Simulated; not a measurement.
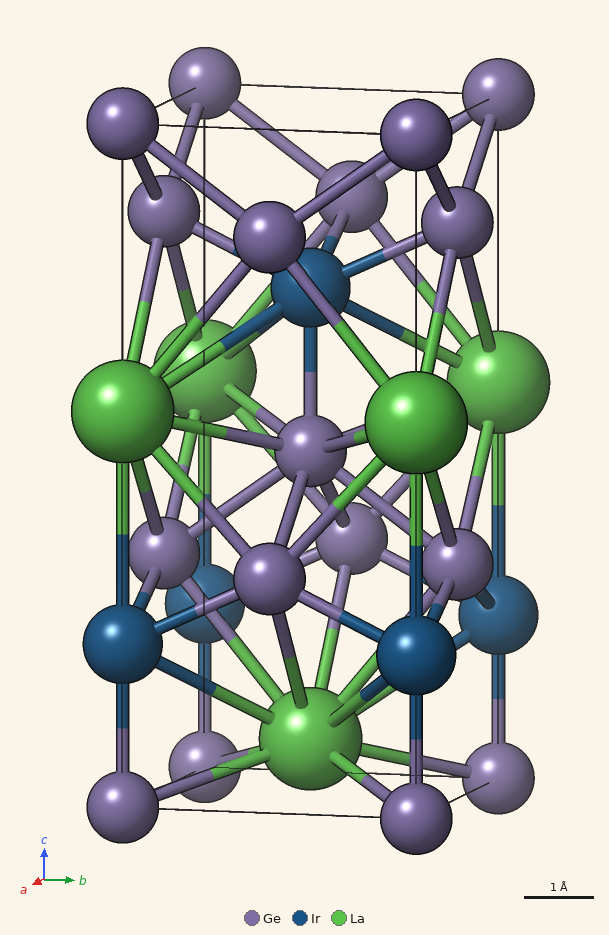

The figure gives a ball-and-stick picture of the atoms, viewed slightly off an axis. The conventional unit cell is drawn as a box. Cell: a = 4.45 Å, b = 4.45 Å, c = 10.08 Å, α = 90.00°, β = 90.00°, γ = 90.00°.

Provenance: a structure listed in the Materials Project. Earlier steps of the study, as a rule a relaxation of our own, may have changed the cell and positions, so they can lie some per cent off the listed ones. It went into a calculation with the program.

### Explain the picture.

The formula is LaGe3Ir. The lattice is body-centred tetragonal and the space group I4mm (No. 107). One cell contains 2 La, 6 Ge, 2 Ir, 10 atoms in all. Taking every contact within bonding distance, one finds La 17, Ge 8 to 9 (mean 8.3) and Ir 10.

Electronic-structure method: unnamed code, DFT r2SCAN, scalar-relativistic, plane waves, PAW. Parameters: wavefunction cutoff 500 eV, k-points about 0.20 Å⁻¹ apart, Gaussian smearing of 0.05 eV, no spin polarisation.

### What is the electronic character?

A metal: bands cross the Fermi level.

### Give the Bader charge of each element.

La +1.60 e; Ge -0.37 to +0.01 e; Ir -1.26 e.

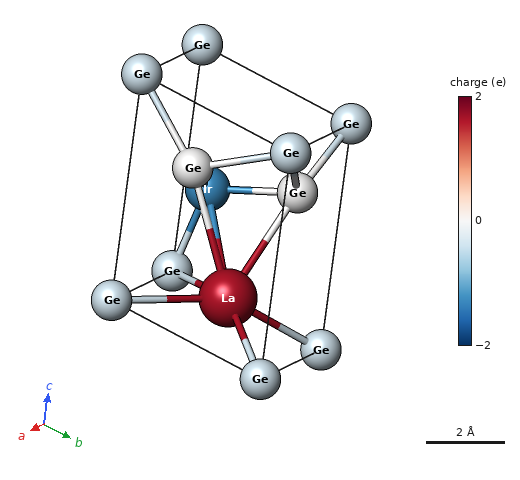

The atoms coloured by those charges. The run's cell of 5 atoms is drawn in a reduced setting, so axes and origin can differ from the first picture.

### Do the forces and the stress vanish for this geometry?

Yes. All forces vanish to within 0.01 eV/Å. The pressure is 0.0 GPa, close to zero.

The r2SCAN single point behind this (5 atoms in its input) took 2.1 min on 4 threads of Arm Neoverse V2, with a peak memory of 1.7 GiB. The command was `dft run input.yaml --threads 4 --pin off --max-ram 7168MiB --backend cpu --events-out ev --progress --plain --runs-dir out`. The host was shared, and the program was a development build.
